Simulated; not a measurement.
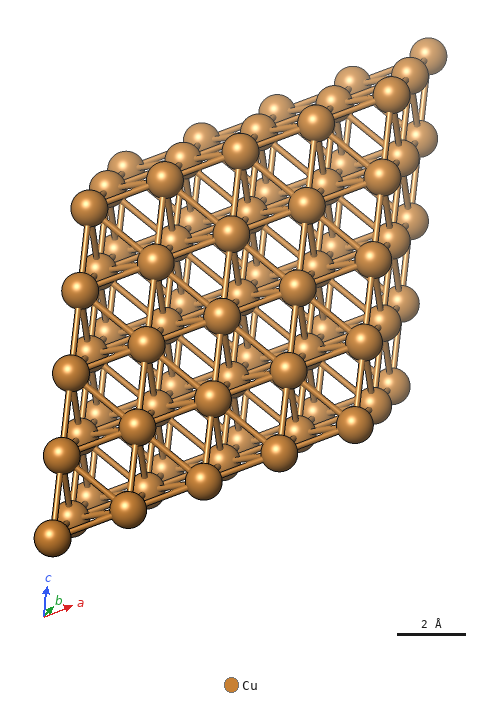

*The input geometry (ball-and-stick view of the reduced cell, repeated 4 × 2 × 4, seen slightly off an axis). An atom can appear more than once, as a periodic image.*

**Geometry relaxation of Cu**

The run: geometry relaxation of Cu (1 atom in the cell). Method and program: DFT, PBE, dispersion d3bj, plane waves, PAW, spin-polarised.

The structure derives from an entry of the Crystallography Open Database.

**Input file**
```yaml
crystal:
  lattice:
    - [2.4646535038, 0.0, 0.0]
    - [-1.2313541842, 2.1350137627, 0.0]
    - [-1.2320025627, 0.7116712542, 2.1122254628]
  atoms:
    - { symbol: Cu, position: [0.0, 0.0, 0.0] }
basis:
  ecutwfc: 420
kpoints:
  mp_grid: { grid: [15, 15, 16] }
hamiltonian:
  xc: pbe
  dispersion: d3bj
scf:
  occupations: { method: gaussian, width: 0.1 }
output:
  forces: true
  eigenvalues: true
  stress: true
relax:
  adjacent_minimum: "off"
  f_tol: 0.01
  max_steps: 50
  cell: { fix: [a, b, gamma], stress_tol: 0.1 }
magnetization:
  spin_polarized: true
```

Machine: 2 threads of AMD EPYC (Zen 3), 32 GiB of memory available, shared host.

Command:
```bash
dft run input.yaml --threads 2 --pin off --max-ram 5120MiB --backend cpu --events-out ev --progress --plain --runs-dir out
```

**What the program printed**
```
Engine: dft, x86_64-unknown-linux-gnu
Pseudopotentials: kind: paw
Pseudopotential: Cu, paw, valence charge 19, recommended cutoff 420 eV (normal), Cu.paw
Functional definition: PBE
  parameter kappa = 0.804
  parameter beta = 0.06672455060314922
  exchange = pbe_x(kappa = kappa, mu = beta*pi^2/3)
  correlation = pbe_c(beta = beta)
Crystal: 1 atoms, lattice volume = 11.115 Å³
Basis set: ecut = 420 eV, 211 PW (Γ), exchange–correlation on 36×36×36 points (8 copies of the dense FFT grid, shifted against one another)
Bands: 14, of which v1, the nominal top of the filled ones, is band 10 counted from 1 (9 counted from 0)
Symmetry: 4 space group operations
Space group: C2/m (ITA 12), of the structure as read, at distance tolerance 2.2e-5 Å
k-points: 968 of 3600
Non-local potential: Cu, projectors of the file, l = 0: 3, l = 1: 2, l = 2: 3, l = 3: 1
PAW form: soft (Blöchl's): semilocal exchange-correlation on the pseudo side does not see the compensation charge
PAW one-centre angular grid: Cu, 590 points (default); XC on 64 Gauss nodes
Initial density: superposition of atomic densities (chi_scale 0.1, normalization cell)
Initial wavefunctions: pseudopotential atomic-orbital guess
Functional: x = pbe(κ = 0.804, μ = 0.2195149727645171), c = pbe(β = 0.06672455060314922)
SCF iter   1: F=—  HF=-6626.692548 eV  |F-HF|=—  |Δ(HF+E_count)|=         —  Δρ=1.35e-1 (↑1.35e-1 ↓1.35e-1)  dr2=4.90e0  dr2_m=0.00e0  M=0.000 μB ∫|m|=0.000 μB  β_m=0.30  ethr=3.10e-3  ⟨swp⟩=5.3  Hψ=67249  notcnv=0
preconditioner: auto → none  [metal: Δε(μ)=0.018 eV  Ē_g=16.596 eV  σ=0.100 eV  W_gap=0.10  n_scr=2 (ndim 8)  ℏωp=36.9 eV  f_vac=0.000  D(μ)=0.45/eV (n_scr^D=0)  sad-step TF]
SCF iter   2: F=—  HF=-6625.595447 eV  |F-HF|=—  |Δ(HF+E_count)|=    1.10e0  Δρ=8.97e-2 (↑3.13e-2 ↓8.97e-2)  dr2=6.26e-1  dr2_m=2.80e-1  M=0.489 μB ∫|m|=0.489 μB  ethr=3.10e-3  ⟨swp⟩=2.7  Hψ=31686  notcnv=0  defer=396
Mixer restart at iter 2: flushing history
SCF iter   3: F=—  HF=-6625.925204 eV  |F-HF|=—  |Δ(HF+E_count)|=         —  Δρ=7.38e-2 (↑7.38e-2 ↓3.06e-2)  dr2=3.93e-1  dr2_m=2.18e-1  M=0.056 μB ∫|m|=0.056 μB  β_m=0.30  ethr=3.10e-3  ⟨swp⟩=2.7  Hψ=70745  notcnv=0  defer=359
SCF iter   4: F=—  HF=-6625.808485 eV  |F-HF|=—  |Δ(HF+E_count)|=   1.17e-1  Δρ=4.09e-2 (↑4.09e-2 ↓3.22e-2)  dr2=5.86e-2  dr2_m=1.21e-1  M=0.038 μB ∫|m|=0.038 μB  β_m=0.51  ethr=2.07e-3  ⟨swp⟩=2.0  Hψ=40934  notcnv=0  defer=496
SCF iter   5: F=—  HF=-6625.802878 eV  |F-HF|=—  |Δ(HF+E_count)|=   5.61e-3  Δρ=3.69e-2 (↑3.69e-2 ↓1.85e-2)  dr2=1.92e-1  dr2_m=1.10e-2  M=0.013 μB ∫|m|=0.013 μB  β_m=0.41  ethr=3.08e-4  ⟨swp⟩=2.3  Hψ=57223  notcnv=0  defer=757
Mixer restart at iter 5: flushing history
SCF iter   6: F=—  HF=-6625.755157 eV  |F-HF|=—  |Δ(HF+E_count)|=         —  Δρ=5.51e-3 (↑5.51e-3 ↓5.51e-3)  dr2=6.91e-3  dr2_m=0.00e0  M=0.000 μB ∫|m|=0.000 μB  β_m=0.41  ethr=3.08e-4  ⟨swp⟩=5.4  Hψ=61451  notcnv=0  defer=62
SCF iter   7: F=—  HF=-6625.755816 eV  |F-HF|=—  |Δ(HF+E_count)|=   6.59e-4  Δρ=1.10e-3 (↑1.10e-3 ↓1.10e-3)  dr2=3.18e-4  dr2_m=0.00e0  M=0.000 μB ∫|m|=0.000 μB  β_m=0.42  ethr=3.64e-5  ⟨swp⟩=2.5  Hψ=26151  notcnv=0  defer=153
SCF iter   8: F=—  HF=-6625.755950 eV  |F-HF|=—  |Δ(HF+E_count)|=   1.33e-4  Δρ=3.15e-3 (↑3.15e-3 ↓3.15e-3)  dr2=2.28e-3  dr2_m=0.00e0  M=0.000 μB ∫|m|=0.000 μB  β_m=0.42  ethr=1.68e-6  ⟨swp⟩=2.0  Hψ=22548  notcnv=0  defer=153
SCF iter   9: F=—  HF=-6625.755812 eV  |F-HF|=—  |Δ(HF+E_count)|=   1.38e-4  Δρ=3.42e-5 (↑3.42e-5 ↓3.42e-5)  dr2=2.41e-7  dr2_m=0.00e0  M=0.000 μB ∫|m|=0.000 μB  β_m=0.70  ethr=1.68e-6  ⟨swp⟩=2.0  Hψ=18524  notcnv=0  defer=153
SCF iter  10: F=—  HF=-6625.755817 eV  |F-HF|=—  |Δ(HF+E_count)|=   5.17e-6  Δρ=9.79e-6 (↑9.79e-6 ↓9.79e-6)  dr2=2.68e-8  dr2_m=0.00e0  M=0.000 μB ∫|m|=0.000 μB  β_m=0.84  ethr=5.26e-10  ⟨swp⟩=2.9  Hψ=31214  notcnv=0
SCF iter  11: F=-6625.755817 eV  HF=-6625.755817 eV  |F-HF|=2.55e-10  |Δ(HF+E_count)|=  5.40e-10  Δρ=1.91e-6 (↑1.91e-6 ↓1.91e-6)  dr2=8.66e-10  dr2_m=0.00e0  M=0.000 μB ∫|m|=0.000 μB  ethr=1.41e-10  ⟨swp⟩=1.0  Hψ=33894  notcnv=0
SCF 1 converged in 11 iterations: F = -6625.755817 eV  dr2 = 8.66e-10
  greatest PAW one-centre occupation: 1.000 electrons in one spin orbital (limit 2), on the Cu atom at site 0 (counted from 0), in its partial waves of l = 0
the input gives no starting moments: this run first made a single point of its starting geometry. This run's own SCFs start from that state's density, with no starting moments from it.
Initial density: read from a saved state, or passed on in memory by an earlier SCF of this step, an earlier step, the calling program or the single point that the run made first
Stability of the state it starts from, as read at its close in the collinear treatment: not read negative (Ritz values of 1 − χ₀K, real part plus size of imaginary part, from 0.94 to 2.3, by its mixing steps under the symmetry group of the SCF that read it); nothing settles its magnetic order
iter 1 solved again at ethr=7.68e-11 eV; its pass at ethr=3.10e-3 eV (dr2=1.46e-8 eV) is discarded
SCF iter   1: F=—  HF=-6625.755817 eV  |F-HF|=—  |Δ(HF+E_count)|=         —  Δρ=1.96e-6 (↑1.96e-6 ↓1.96e-6)  dr2=8.83e-10  dr2_m=0.00e0  M=0.000 μB ∫|m|=0.000 μB  β_m=0.30  ethr=7.68e-11  ⟨swp⟩=4.2  Hψ=119344  notcnv=0
preconditioner: auto → none  [metal: Δε(μ)=0.007 eV  Ē_g=17.785 eV  σ=0.100 eV  W_gap=0.04  n_scr=2 (ndim 8)  ℏωp=36.9 eV  f_vac=0.000  D(μ)=0.28/eV (n_scr^D=0)]
SCF iter   2: F=-6625.755817 eV  HF=-6625.755817 eV  |F-HF|=7.73e-11  |Δ(HF+E_count)|=  1.62e-10  Δρ=1.22e-6 (↑1.22e-6 ↓1.22e-6)  dr2=4.24e-10  dr2_m=0.00e0  M=0.000 μB ∫|m|=0.000 μB  ethr=4.65e-12  ⟨swp⟩=3.7  Hψ=40744  notcnv=0
SCF 2 converged in 2 iterations: F = -6625.755817 eV  dr2 = 4.24e-10
relax step   1: F+E_penalty+E_count = -6625.75581726 eV  Δ(F+E_penalty+E_count) = +0.000e0 eV  max|allowed force component| = 0.000e0 eV/Å  Δτ_max = 0.0000 Å  P = +3.557 GPa  Ω = 11.115 Å³  fix = [a, b, gamma]  reactions: a +6.822, b +6.822 GPa; gamma -3.863 GPa/rad  (2 SCF iters, dr2 threshold 1.00e-7 eV, accepted)
Crystal: 1 atoms, lattice volume = 11.069 Å³
Initial density: handed on by an earlier stage of this run
Initial wavefunctions: those handed on with the density
iter 1 solved again at ethr=9.94e-7 eV; its pass at ethr=3.10e-3 eV (dr2=1.89e-4 eV) is discarded
SCF iter   1: F=—  HF=-6625.756565 eV  |F-HF|=—  |Δ(HF+E_count)|=         —  Δρ=8.02e-4 (↑8.02e-4 ↓8.02e-4)  dr2=1.80e-4  dr2_m=0.00e0  M=0.000 μB ∫|m|=0.000 μB  β_m=0.30  ethr=9.94e-7  ⟨swp⟩=2.2  Hψ=85178  notcnv=0
preconditioner: auto → none  [metal: Δε(μ)=0.022 eV  Ē_g=17.821 eV  σ=0.100 eV  W_gap=0.12  n_scr=0 (ndim 8)  ℏωp=37.0 eV  f_vac=0.000  D(μ)=0.28/eV (n_scr^D=0)]
SCF iter   2: F=—  HF=-6625.756534 eV  |F-HF|=—  |Δ(HF+E_count)|=   3.03e-5  Δρ=2.65e-4 (↑2.65e-4 ↓2.65e-4)  dr2=1.04e-5  dr2_m=0.00e0  M=0.000 μB ∫|m|=0.000 μB  β_m=0.27  ethr=9.47e-7  ⟨swp⟩=2.0  Hψ=18159  notcnv=0
SCF iter   3: F=—  HF=-6625.756526 eV  |F-HF|=—  |Δ(HF+E_count)|=   8.51e-6  Δρ=9.98e-5 (↑9.98e-5 ↓9.98e-5)  dr2=2.73e-6  dr2_m=0.00e0  M=0.000 μB ∫|m|=0.000 μB  β_m=0.44  ethr=5.48e-8  ⟨swp⟩=2.1  Hψ=20035  notcnv=0
SCF iter   4: F=—  HF=-6625.756524 eV  |F-HF|=—  |Δ(HF+E_count)|=   1.43e-6  Δρ=3.09e-5 (↑3.09e-5 ↓3.09e-5)  dr2=1.14e-7  dr2_m=0.00e0  M=0.000 μB ∫|m|=0.000 μB  β_m=0.72  ethr=1.44e-8  ⟨swp⟩=2.0  Hψ=18777  notcnv=0
SCF iter   5: F=-6625.756524 eV  HF=-6625.756524 eV  |F-HF|=7.35e-10  |Δ(HF+E_count)|=   1.23e-7  Δρ=2.27e-6 (↑2.27e-6 ↓2.27e-6)  dr2=5.61e-10  dr2_m=0.00e0  M=0.000 μB ∫|m|=0.000 μB  ethr=5.26e-10  ⟨swp⟩=4.8  Hψ=58108  notcnv=0
SCF 3 converged in 5 iterations: F = -6625.756524 eV  dr2 = 5.61e-10
relax step   2: F+E_penalty+E_count = -6625.75652448 eV  Δ(F+E_penalty+E_count) = -7.072e-4 eV  max|allowed force component| = 0.000e0 eV/Å  Δτ_max = 0.0000 Å  P = +4.226 GPa  Ω = 11.069 Å³  energy of the carried Pulay correction = +3.912e-5 eV  fix = [a, b, gamma]  reactions: a +7.211, b +7.211 GPa; gamma -4.080 GPa/rad  (5 SCF iters, dr2 threshold 1.00e-7 eV, accepted)
Crystal: 1 atoms, lattice volume = 11.005 Å³
iter 1 solved again at ethr=2.02e-6 eV; its pass at ethr=3.10e-3 eV (dr2=3.83e-4 eV) is discarded
SCF iter   1: F=—  HF=-6625.757002 eV  |F-HF|=—  |Δ(HF+E_count)|=         —  Δρ=1.14e-3 (↑1.14e-3 ↓1.14e-3)  dr2=3.63e-4  dr2_m=0.00e0  M=0.000 μB ∫|m|=0.000 μB  β_m=0.30  ethr=2.02e-6  ⟨swp⟩=2.2  Hψ=86320  notcnv=0
preconditioner: auto → none  [metal: Δε(μ)=0.037 eV  Ē_g=17.888 eV  σ=0.100 eV  W_gap=0.20  n_scr=0 (ndim 8)  ℏωp=37.1 eV  f_vac=0.000  D(μ)=0.29/eV (n_scr^D=0)]
SCF iter   2: F=—  HF=-6625.756939 eV  |F-HF|=—  |Δ(HF+E_count)|=   6.34e-5  Δρ=3.76e-4 (↑3.76e-4 ↓3.76e-4)  dr2=2.06e-5  dr2_m=0.00e0  M=0.000 μB ∫|m|=0.000 μB  β_m=0.27  ethr=1.91e-6  ⟨swp⟩=2.1  Hψ=18117  notcnv=0
SCF iter   3: F=—  HF=-6625.756923 eV  |F-HF|=—  |Δ(HF+E_count)|=   1.62e-5  Δρ=1.43e-4 (↑1.43e-4 ↓1.43e-4)  dr2=5.41e-6  dr2_m=0.00e0  M=0.000 μB ∫|m|=0.000 μB  β_m=0.44  ethr=1.08e-7  ⟨swp⟩=2.1  Hψ=20085  notcnv=0
SCF iter   4: F=—  HF=-6625.756920 eV  |F-HF|=—  |Δ(HF+E_count)|=   2.82e-6  Δρ=4.49e-5 (↑4.49e-5 ↓4.49e-5)  dr2=2.37e-7  dr2_m=0.00e0  M=0.000 μB ∫|m|=0.000 μB  β_m=0.72  ethr=2.85e-8  ⟨swp⟩=2.0  Hψ=18819  notcnv=0
SCF iter   5: F=-6625.756920 eV  HF=-6625.756920 eV  |F-HF|=2.25e-9  |Δ(HF+E_count)|=   2.74e-7  Δρ=3.60e-6 (↑3.60e-6 ↓3.60e-6)  dr2=1.36e-9  dr2_m=0.00e0  M=0.000 μB ∫|m|=0.000 μB  ethr=5.26e-10  ⟨swp⟩=5.0  Hψ=64531  notcnv=0
SCF 4 converged in 5 iterations: F = -6625.756920 eV  dr2 = 1.36e-9
relax step   3: F+E_penalty+E_count = -6625.75692008 eV  Δ(F+E_penalty+E_count) = -3.956e-4 eV  max|allowed force component| = 0.000e0 eV/Å  Δτ_max = 0.0000 Å  P = +5.216 GPa  Ω = 11.005 Å³  energy of the carried Pulay correction = +9.498e-5 eV  fix = [a, b, gamma]  reactions: a +7.793, b +7.793 GPa; gamma -4.408 GPa/rad  (5 SCF iters, dr2 threshold 1.00e-7 eV, accepted)
Initial wavefunctions: pseudopotential atomic-orbital guess (no wavefunctions were taken with the density)
iter 1 solved again at ethr=2.69e-10 eV; its pass at ethr=3.10e-3 eV (dr2=5.11e-8 eV) is discarded
SCF iter   1: F=—  HF=-6625.756816 eV  |F-HF|=—  |Δ(HF+E_count)|=         —  Δρ=1.89e-5 (↑1.89e-5 ↓1.89e-5)  dr2=2.36e-8  dr2_m=0.00e0  M=0.000 μB ∫|m|=0.000 μB  β_m=0.30  ethr=2.69e-10  ⟨swp⟩=4.1  Hψ=116828  notcnv=0
preconditioner: auto → none  [metal: Δε(μ)=0.039 eV  Ē_g=17.901 eV  σ=0.100 eV  W_gap=0.21  n_scr=0 (ndim 8)  ℏωp=37.1 eV  f_vac=0.000  D(μ)=0.28/eV (n_scr^D=0)]
SCF iter   2: F=—  HF=-6625.756816 eV  |F-HF|=—  |Δ(HF+E_count)|=   3.14e-9  Δρ=1.59e-5 (↑1.59e-5 ↓1.59e-5)  dr2=4.35e-8  dr2_m=0.00e0  M=0.000 μB ∫|m|=0.000 μB  β_m=0.46  ethr=1.24e-10  ⟨swp⟩=2.7  Hψ=21810  notcnv=0
SCF iter   3: F=—  HF=-6625.756816 eV  |F-HF|=—  |Δ(HF+E_count)|=   5.00e-9  Δρ=7.69e-6 (↑7.69e-6 ↓7.69e-6)  dr2=4.06e-9  dr2_m=0.00e0  M=0.000 μB ∫|m|=0.000 μB  β_m=0.51  ethr=1.24e-10  ⟨swp⟩=2.3  Hψ=18287  notcnv=0
SCF iter   4: F=—  HF=-6625.756816 eV  |F-HF|=—  |Δ(HF+E_count)|=   1.02e-9  Δρ=1.25e-6 (↑1.25e-6 ↓1.25e-6)  dr2=1.19e-10  dr2_m=0.00e0  M=0.000 μB ∫|m|=0.000 μB  β_m=0.75  ethr=2.13e-11  ⟨swp⟩=2.0  Hψ=21714  notcnv=0
SCF iter   5: F=-6625.756816 eV  HF=-6625.756816 eV  |F-HF|=0.00e0  |Δ(HF+E_count)|=  2.28e-10  Δρ=6.54e-8 (↑6.54e-8 ↓6.54e-8)  dr2=7.76e-13  dr2_m=0.00e0  M=0.000 μB ∫|m|=0.000 μB  ethr=1.00e-12  ⟨swp⟩=4.0  Hψ=41756  notcnv=0
SCF 5 converged in 5 iterations: F = -6625.756816 eV  dr2 = 7.76e-13
relax step   4: F+E_penalty+E_count = -6625.75681650 eV  Δ(F+E_penalty+E_count) = +1.036e-4 eV  max|allowed force component| = 0.000e0 eV/Å  Δτ_max = 0.0000 Å  P = +5.229 GPa  Ω = 11.005 Å³  fix = [a, b, gamma]  reactions: a +7.801, b +7.801 GPa; gamma -4.413 GPa/rad  stress off target by 8.76e-2 GPa on what of the cell is left free  SCF on the basis re-selected at this cell (its energy is not comparable with the rows above)  (5 SCF iters)
basis re-selected at this cell: Δ(F+E_penalty+E_count) = +1.036e-4 eV, ΔP = +0.013 GPa vs the last step (what re-selecting the basis moved, of the pressure what is left beyond the Pulay correction that the steps carried, after the strain that the cell walked since its last selection, with what the two solves' SCF thresholds leave and, on support functions, any second-order correction that the steps lacked; it is no measure of the basis error at this ecutwfc). This SCF's stress stands 8.76e-2 GPa from its target on what of the cell is left free (relax.cell.stress_tol is 1.00e-1 GPa) and its largest allowed force component is 0.00e0 eV/Å (relax.f_tol is 1.00e-2 eV/Å): within both
SCF converged after 5 iterations
Magnetization: 0.0000 μB (9.5000 up, 9.5000 down)
Absolute magnetization: 0.0000 μB (∫|ρ↑−ρ↓|)
Spin contamination: 0.0000 ħ² per cell (⟨S²⟩ above its minimum at these occupations)
Per-site moments (μB) at R_I (Å): [(0.0, 1.0166695703204978)]
Free energy (F): -6625.756816 eV
Harris-Foulkes:  -6625.756816 eV  (|F-HF|=0.00e0)
Internal energy: -6625.755397 eV  (E = F + TS)
E sigma→0 (E₀):  -6625.756107 eV
Entropy (-TS):   -0.001420 eV (-1.420 meV/atom)
Fermi energy:    18.383900 eV
--- Per-component energies (eV) ---
  E_band       = -333.199545
  E_kinetic    = 300.970068
  E_local      = -3920.678268  (includes V_loc(G=0)·N_el)
  E_nonlocal   = 388.988347
  E_hartree    = 1732.011499
  E_xc         = -90.258969
  E_vxc        = -116.530114  (∫ρ·V_xc dr)
  E_paw        = -1661.896387  (= ΣΔE_a)
  E_vpaw       = -449.972912  (= ΣTr[D̂ρ^β])
  E_aug_tail   = 0.000268  (compensation charges beyond the density's cutoff)
  E_ewald      = -3374.264420
  E_disp       = -0.627535  (pairwise vdW)
  E_smearing   = -0.001420  (= −TS)
  E_closure    = -0.000000  (closes the sum)
  Σ components = -6625.756816   (vs F -6625.756816, Δ=0.00e0)
--- Forces (eV/Å), atoms counted from 1 ---
  atom   1  Cu     0.00000000     0.00000000     0.00000000
  max |Σ_I F_I| component: 0.00e0 eV/Å
--- Stress (GPa, compression-positive) ---
        7.838264      -0.064768      -0.008098
       -0.064768       7.763555       0.004678
       -0.008098       0.004678       0.086267
  P = ⅓ Tr σ = 5.2294 GPa (52.294 kbar)
--- Band table (eV; the first three rows and the last of 1936) ---
  k-point 0 ↑: bands = ["-94.4105", "-51.7078", "-51.7072", "-51.6921", "8.3802", "14.9699", "15.1754", "15.1792", "16.0591", "16.0597", "41.1659", "43.6662", "45.2261", "45.2520"]
  k-point 1 ↑: bands = ["-94.4098", "-51.7084", "-51.7078", "-51.6968", "8.5221", "14.9415", "15.1957", "15.1996", "16.0550", "16.0556", "39.6602", "42.9627", "44.8094", "44.8336"]
  k-point 2 ↑: bands = ["-94.4081", "-51.7106", "-51.7101", "-51.7097", "8.9411", "14.8663", "15.2427", "15.2468", "16.0557", "16.0562", "36.6242", "42.6769", "44.0895", "44.1114"]
  k-point 967 ↓: bands = ["-94.3855", "-51.8406", "-51.7575", "-51.7448", "13.0708", "13.6252", "16.5402", "16.5519", "16.8171", "18.9941", "27.4509", "30.6990", "32.9828", "37.3506"]
--- Relaxed structure (3 steps of the walk, 3 accepted, 1 SCFs on fresh bases) ---
  F+E_penalty+E_count = -6625.75681650 eV   max|allowed force component| = 0.000e0 eV/Å   (the final SCF, on the basis selected at the relaxed cell)
  cell:  # Å, volume = 11.0050 Å³
    - [2.464653478373531, 1.4696087304823228e-8, 0.0003540772409955636]
    - [-1.2313541587662635, 2.1350137479997153, -0.00035407721441763437]
    - [-1.2316990990497902, 0.7114959572182615, 2.0911507967380722]
  atoms:
    - { symbol: Cu, position: [0.0, 0.0, 0.0] }
```

**Trajectory as extended XYZ (Å, eV, eV/Å), 4 frames, from step=1 to step=4**
```
1
Lattice="2.4647 0.0000 0.0000 -1.2314 2.1350 0.0000 -1.2320 0.7117 2.1122" Properties=species:S:1:pos:R:3:forces:R:3 step=1 energy=-6625.75582 pressure_GPa=3.56
Cu    0.0000    0.0000    0.0000    0.0000   0.0000   0.0000
1
Lattice="2.4647 0.0000 0.0002 -1.2314 2.1350 -0.0002 -1.2318 0.7116 2.1035" Properties=species:S:1:pos:R:3:forces:R:3 step=2 energy=-6625.75652 pressure_GPa=4.23
Cu    0.0000    0.0000    0.0000    0.0000   0.0000   0.0000
1
Lattice="2.4647 0.0000 0.0004 -1.2314 2.1350 -0.0004 -1.2317 0.7115 2.0912" Properties=species:S:1:pos:R:3:forces:R:3 step=3 energy=-6625.75692 pressure_GPa=5.22
Cu    0.0000    0.0000    0.0000    0.0000   0.0000   0.0000
1
Lattice="2.4647 0.0000 0.0004 -1.2314 2.1350 -0.0004 -1.2317 0.7115 2.0912" Properties=species:S:1:pos:R:3:forces:R:3 step=4 energy=-6625.75682 pressure_GPa=5.23
Cu    0.0000    0.0000    0.0000    0.0000   0.0000   0.0000
```

**Results in brief**

| quantity | value |
| --- | --- |
| outcome | converged |
| space group (tolerance 0.01 Å) | R-3m (166) |
| electrons treated | 19 |
| free energy | −6625.7568 eV |
| Fermi energy | 18.384 eV |
| gap on the k-point mesh | none (metallic) |
| net moment of the cell | 0.00 μB |
| integrated absolute moment | 0.00 μB |
| pressure | 5.23 GPa |
| final volume | 11.01 Å³ |
| largest force (length of the vector) at the end | under 0.001 eV/Å |
| final cell | a = 2.465 Å, b = 2.465 Å, c = 2.529 Å, α = 60.86°, β = 119.14°, γ = 119.97° |
| wall time | 31 s (CPU time 58 s) |
| peak memory | 0.6 GiB |

Settings noted for this run: magnetization set to {"spin_polarized": true}. The program warns: spin is on but no starting moments are given.
